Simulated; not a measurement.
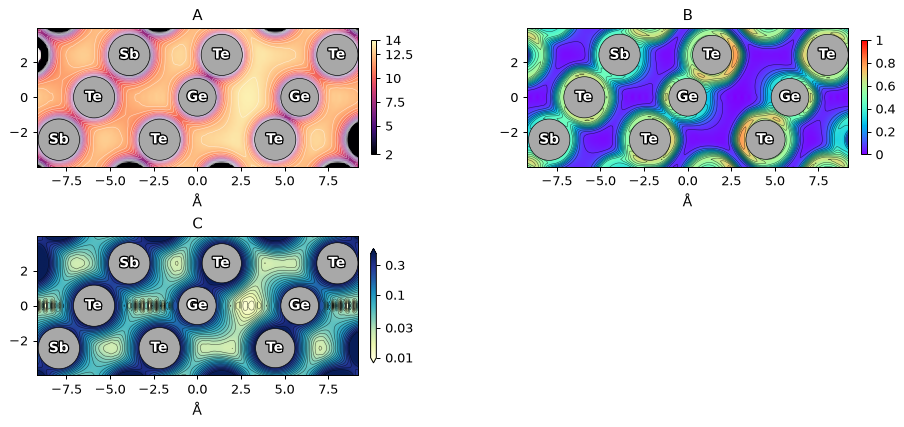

Ge$_{2}$Sb$_{2}$Te$_{5}$: 3 fields on the (110) plane of the conventional cell, with unlabelled colour scales. Grey discs cover the atomic cores.

Space group P-3m1; a cell that goes back to a database of computed crystals (as listed there, or changed since), not necessarily the ambient phase; the program warned that the cutoff is below the recommended one.

All numbers below come from DFT r2SCAN+rVV10, scalar-relativistic, plane waves, PAW.

Match the panels to the quantities (electron localisation function, electrostatic potential energy of an electron and valence pseudo-density).

Answer. Panel A: electrostatic potential energy of an electron (low next to the atoms, rising into the space between them). Panel B: electron localisation function. Panel C: valence pseudo-density. From the grid: Ge–Te (2.81 Å): the density is about 0.37 e/Å³ at the midpoint; the ELF peaks at about 0.70 in the valence shell of Te, 1.3 Å from its nucleus, and is about 0.70 at the midpoint. Sb–Te (3.16 Å): ρ at the midpoint is about 0.24 e/Å³; the ELF peaks at about 0.65 in the valence shell of Te, 1.3 Å from its nucleus, and is about 0.50 at the midpoint.

Cost: a run of the r2SCAN+rVV10 cell relaxation behind this (9 atoms in its input) needed 5.8 min on 4 threads of Arm Neoverse V1, with a peak memory of 1.9 GiB. Command: `dft run input.yaml --threads 4 --pin off --max-ram 9216MiB --backend cpu --events-out ev --progress --plain --runs-dir out`. The host was shared, so the time is rough. The program was a development build.
